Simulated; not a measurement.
Input

```
crystal:
  lattice:
    - [0.0, 6.077478, 6.077478]
    - [6.077478, 0.0, 6.077478]
    - [6.077478, 6.077478, 0.0]
  atoms:
    - { symbol: K, position: [0.75, 0.75, 0.75] }
    - { symbol: K, position: [0.25, 0.25, 0.25] }
    - { symbol: Ag, position: [0.5, 0.5, 0.5] }
    - { symbol: Bi, position: [0.0, 0.0, 0.0] }
    - { symbol: I, position: [0.746357, 0.253643, 0.253643] }
    - { symbol: I, position: [0.253643, 0.253643, 0.746357] }
    - { symbol: I, position: [0.253643, 0.746357, 0.746357] }
    - { symbol: I, position: [0.253643, 0.746357, 0.253643] }
    - { symbol: I, position: [0.746357, 0.253643, 0.746357] }
    - { symbol: I, position: [0.746357, 0.746357, 0.253643] }
basis:
  ecutwfc: 420
  fft_grid_basis: typed
kpoints:
  mp_grid: { grid: [4, 4, 4] }
hamiltonian:
  xc: pbe
  pseudopotentials: { kind: paw }
scf:
  occupations: { method: gaussian, width: 0.05 }
output:
  forces: true
  stress: true
  eigenvalues: true
  bader: true
  write_density: true
  volumetric_format: npy
  elf: true
```

Run with:

```sh
dft run input.yaml --threads 2 --pin off --max-ram 4096MiB --backend cpu --events-out ev --progress --plain --runs-dir out
```

The picture shows the conventional cell (a = 12.15 Å, b = 12.15 Å, c = 12.15 Å, α = 90.00°, β = 90.00°, γ = 90.00°).

Space group Fm-3m. The cell comes from a database of computed structures, not from a measurement.

Method: DFT PBE, scalar-relativistic, plane waves, PAW.

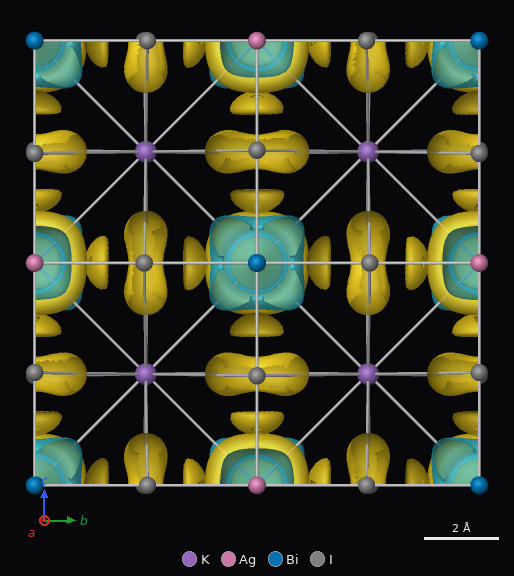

K2AgBiI6. Density of the crystal less the sum of free-atom densities: yellow surfaces at +0.015 and cyan ones at −0.015 e/Å³, in the conventional cell seen along the a axis (the regions close to the nuclei are left out). Cores are masked to 1.0 Å (K), 0.9 Å (Ag), 0.9 Å (Bi) and 0.9 Å (I).

Core electrons are frozen (PAW), so the fields are smoothed inside the atomic spheres.

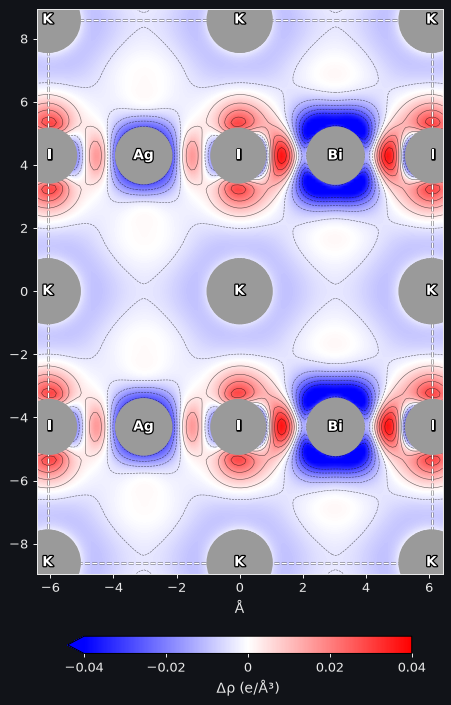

Also shown: a map on the (101) plane of the conventional cell, with grey discs over the atomic cores.

Q: What does the deformation density say about the bonding?

A: Ag–I (2.99 Å): Δρ is +0.016 e/Å³ at the midpoint, so little or no bond charge builds up halfway.
- Bi–I (3.08 Å): Δρ is +0.03 e/Å³ at the midpoint.
- Over the whole cell, outside the masked cores, the largest gain, 0.04 e/Å³, lies 1.4 Å from an iodine nucleus and 1.7 Å from a bismuth one, and the largest loss, 0.05 e/Å³, lies 1.1 Å from a bismuth nucleus.
- The rearranged charge, half the integral of |Δρ|, is about 0.16 e an atom.
- Bader charges: K +0.90, Ag +0.35, Bi +1.07 and I −0.54 e.

Q: Does the calculation give a gap?

A: It is gapped, with a Kohn–Sham gap of 0.79 eV on the k-point mesh.

The run took 60 s on 2 threads of Arm Neoverse N1, with other jobs on the host, peak memory 0.94 GiB.
